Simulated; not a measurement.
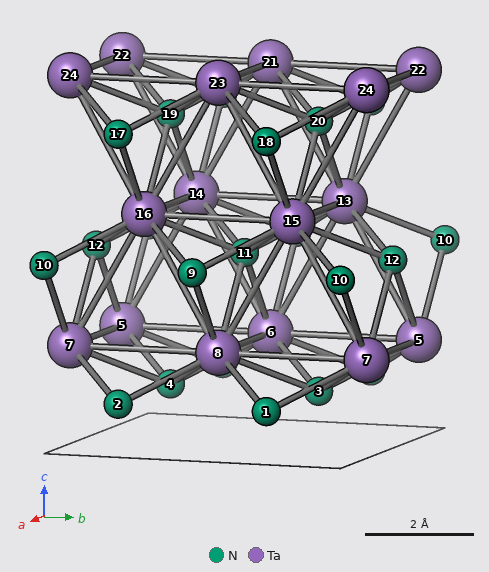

This is the input geometry for a constrained relaxation of a slab of composition TaN (cut from the P-6m2 phase). The picture is a ball-and-stick view of the cell of the calculation, outlined in the plane, without the vacuum, seen slightly off an axis.

Case: clean slab, lower planes held. The slab is the (1 0 0) face of TaN. 12 atoms are held fixed.

These are results of DFT PBE+D3(BJ), scalar-relativistic, plane waves, PAW, not measurements.

Input
```yaml
crystal:
  lattice:
    - [5.7615861975, 0.0, 0.0]
    - [0.0, 5.8570264691, 0.0]
    - [0.0, 0.0, 21.917722665]
  atoms:
    - { symbol: "N", position: [0.0, 0.75, 0.3650014248] }
    - { symbol: "N", position: [0.0, 0.25, 0.3650014248] }
    - { symbol: "N", position: [0.5, 0.75, 0.3650014248] }
    - { symbol: "N", position: [0.5, 0.25, 0.3650014248] }
    - { symbol: Ta, position: [0.25, 0.0, 0.4035724463] }
    - { symbol: Ta, position: [0.25, 0.5, 0.4035724463] }
    - { symbol: Ta, position: [0.75, 0.0, 0.4035724463] }
    - { symbol: Ta, position: [0.75, 0.5, 0.4035724463] }
    - { symbol: "N", position: [0.0, 0.5, 0.4807144893] }
    - { symbol: "N", position: [0.0, 0.0, 0.4807144893] }
    - { symbol: "N", position: [0.5, 0.5, 0.4807144893] }
    - { symbol: "N", position: [0.5, 0.0, 0.4807144893] }
    - { symbol: Ta, position: [0.25, 0.75, 0.5192855107] }
    - { symbol: Ta, position: [0.25, 0.25, 0.5192855107] }
    - { symbol: Ta, position: [0.75, 0.75, 0.5192855107] }
    - { symbol: Ta, position: [0.75, 0.25, 0.5192855107] }
    - { symbol: "N", position: [0.0, 0.25, 0.5964275537] }
    - { symbol: "N", position: [0.0, 0.75, 0.5964275537] }
    - { symbol: "N", position: [0.5, 0.25, 0.5964275537] }
    - { symbol: "N", position: [0.5, 0.75, 0.5964275537] }
    - { symbol: Ta, position: [0.25, 0.5, 0.6349985752] }
    - { symbol: Ta, position: [0.25, 0.0, 0.6349985752] }
    - { symbol: Ta, position: [0.75, 0.5, 0.6349985752] }
    - { symbol: Ta, position: [0.75, 0.0, 0.6349985752] }
basis:
  ecutwfc: 420
kpoints:
  mp_grid: { grid: [3, 3, 1] }
hamiltonian:
  xc: pbe
  dispersion: d3bj
scf:
  occupations: { method: gaussian, width: 0.1 }
output:
  forces: true
  eigenvalues: true
  write_density: true
  write_potential: true
  elf: true
  volumetric_format: npy
relax:
  adjacent_minimum: "off"
  f_tol: 0.03
  max_steps: 70
  constraints: [{ sites: [0, 1, 2, 3, 4, 5, 6, 7, 8, 9, 10, 11] }]
efield:
  axis: 3
  dipole_correction: true
  ramp_width: 0.04
```

Run as
```bash
dft run input.yaml --threads 4 --pin off --max-ram 10240MiB --backend cpu --events-out ev --progress --plain --runs-dir out
```

> Where does the constrained relaxation end?

Over 2 accepted moves (3 points after the start) the energy falls by 46.2 meV per cell of the calculation. The largest force component left free by the constraints goes from 0.39 to 0.018 eV/Å. The line search rejected the trial step at point 1 of the run, counted from 0. The largest moves, 0.049 Å, are those of Ta21, Ta22, Ta23 and Ta24. Ta21 goes along the normal (+c). By element the largest moves are Ta 0.049 Å, N 0.029 Å. The lattice vectors keep their values. Some distances before and after: Ta5–Ta13 2.929 → 2.956 Å, Ta13–Ta21 2.929 → 2.944 Å, N10–Ta13 2.221 → 2.233 Å.

Cost: a run of the PBE+D3(BJ) relaxation behind this (24 atoms in its input) took 32 s (wall time) on 4 threads of Intel Xeon 6975P-C (Granite Rapids), with a peak memory of 1.9 GiB. The host was shared with other jobs. The program was a development build.
